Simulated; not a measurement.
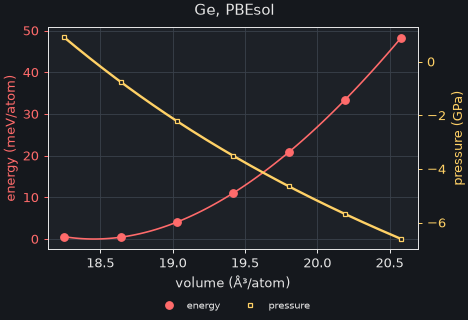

The plot gives the computed energy and pressure against volume for Ge, space group Fmmm (No. 69).

Cell as given: a = 5.873 Å, b = 5.752 Å, c = 3.905 Å, α = 72.06°, β = 68.71°, γ = 39.23°; 4 atoms.

Computed with an electronic-structure code: plane-wave DFT, no spin polarisation; energies at scaled volumes of the given cell, shape and fractions fixed, counted from the fit's minimum, third-order Birch-Murnaghan fit. Level: PBEsol.

- k mesh: 7×7×7
- occupations: Fermi–Dirac
- smearing width: 0.05 eV
- potentials: built-in PAW
- wave cutoff: 420 eV
- density cutoff: 1680 eV

### Give the fitted equation-of-state parameters.

A third-order Birch–Murnaghan fit gives V0 = 18.46 Å³/atom, B0 = 77.2 GPa and B′ = 4.5.

### Read off the course of the pressure.

It falls from 0.90 GPa at volume 18.25 Å³/atom to −6.61 GPa at 20.58 Å³/atom, and changes sign near 18.46 Å³/atom.

Limits of the calculation: the atomic fractions, and in a volume scan the shape, are frozen while scaling, which makes layered, chain and framework solids too stiff.

The computed values:

```
volume (Å³/atom)  energy (meV/atom)  pressure (GPa)
           18.25               0.56            0.90
           18.64               0.43           -0.75
           19.03               4.04           -2.21
           19.42              10.98           -3.50
           19.80              20.88           -4.65
           20.19              33.42           -5.68
           20.58              48.34           -6.61
```

Run time: a run of the PBEsol equation of state behind this (4 atoms in its input) took 49 s on one thread of Intel Xeon at 2.3 GHz. The host was shared, so the time is rough. The program was a development build.
